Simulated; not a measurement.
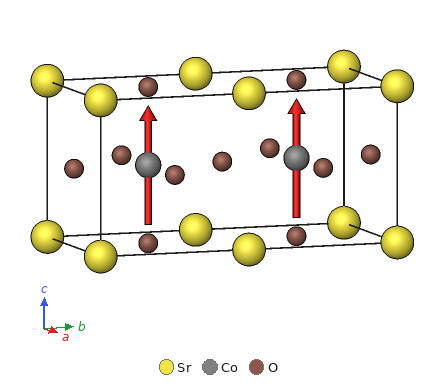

This spheres-only model is shown slightly off an axis. The lines enclose the simulation cell; boundary atoms appear with their images. Arrows are the site magnetic moments above 0.25 μB (those induced on non-metal atoms are left out); longer means larger, and red and blue are up and down (without spin-orbit coupling the axis itself is arbitrary).

This is the lowest state found for SrCoO3. Results below were computed with DFT, PAW plane waves, r2SCAN+U; the settings were a 500 eV plane-wave basis, 6×3×6 k-points, Fermi-Dirac smearing of 0.1 eV, U_eff = 5.78 eV on Co d, collinear spins.

Question: Read the magnetic state from the picture.

Answer: Ferromagnetic (within this cell). Site moments: 2 Co +2.1 μB. The net spin moment of the whole cell is 2.0 μB, including what lies between the atoms and on sites without an arrow.

The model is a structure as deposited in the Crystallography Open Database, scaled to 101.2 % of the listed volume; its atoms and cell weren't optimised. It was run through an electronic-structure code as a DFT input.

At this level of theory the cell isn't at rest (compressed, at 5 GPa), so its distances can differ from those at equilibrium, the more so the softer the solid, and its magnetic state may change on relaxation.

Time and hardware: the run behind this (10 atoms in its input) needed 2.4 min (wall time) on 2 threads of Intel Xeon 6975P-C (Granite Rapids). Launch command: `dft run input.yaml --threads 2 --pin off --max-ram 5120MiB --backend cpu --events-out ev --progress --plain --runs-dir out`. The host was shared, so the time is rough. The program was a development build.
